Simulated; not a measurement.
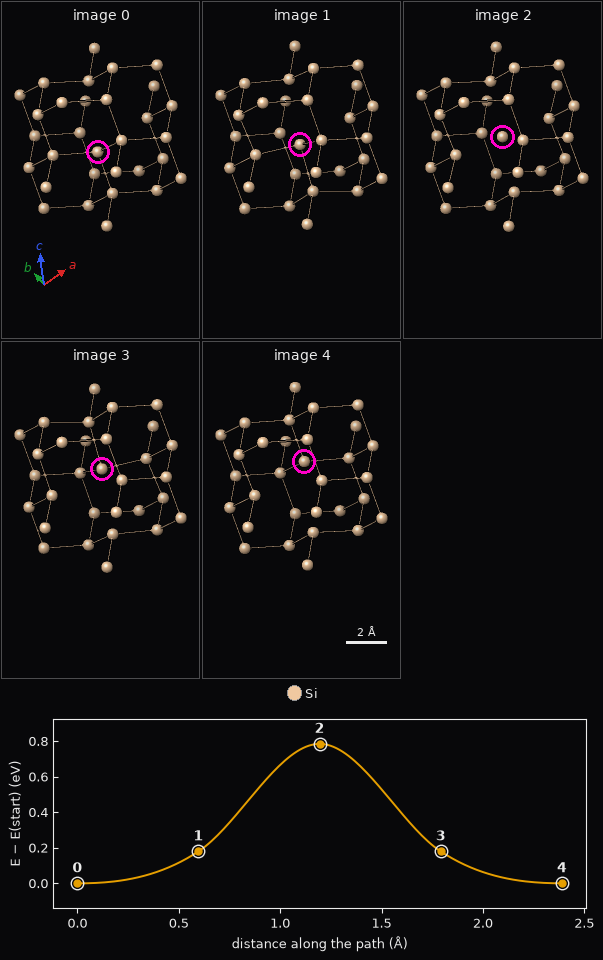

A nudged-elastic-band calculation for a defect cell of composition Si with a Si vacancy (15 atoms in the cell). Images are numbered from 0 (start) to 4 (end). A ball-and-stick model of the atoms within 5.3 Å of the middle of the path, seen slightly off an axis. The moving atom is ringed, with any periodic copies. Bonds to atoms that aren't drawn are left out.

All numbers below come from DFT, PAW plane waves, PBE. Set-up: plane-wave cutoff 420 eV; k-point mesh 2 × 2 × 2; Gaussian smearing 0.1 eV; 3 movable images; climbing image; force threshold 0.1 eV/Å; iteration limit 40.

Describe the mechanism and the energy profile.

Answer. The two ends have the same energy, and the highest point, image 2, lies 0.78 eV above the start. It is a vacancy jump: a nearby atom moves into the empty site and leaves its own site empty. A Si atom travels furthest, 2.26 Å from end to end, along [1 1 1], on a straight line. At the highest image its nearest neighbour (Si) is 2.89 Å away, against 2.36 Å at the start, and the surrounding atoms stand up to 0.05 Å off the mean of their end positions. Breaking: 3 Si–Si (2.36 → 3.75–3.76 Å). Forming: 3 Si–Si (3.75–3.76 → 2.36 Å). The band converged in 3 iterations. The largest component of the band force went from 0.54 to 0.033 eV/Å. The climbing image converged on the top of the path. Its curvatures weren't checked. The force threshold of 0.1 eV/Å is loose, so the barrier is approximate.

Limits of the set-up: the k-point mesh is coarse for a cell with partly filled bands; the periodic images lie only 7.7 Å apart, so the values are limited by the cell's size.

Cost: 37 s on 4 threads of Arm Neoverse V1 (shared host), peak memory 1.1 GiB.
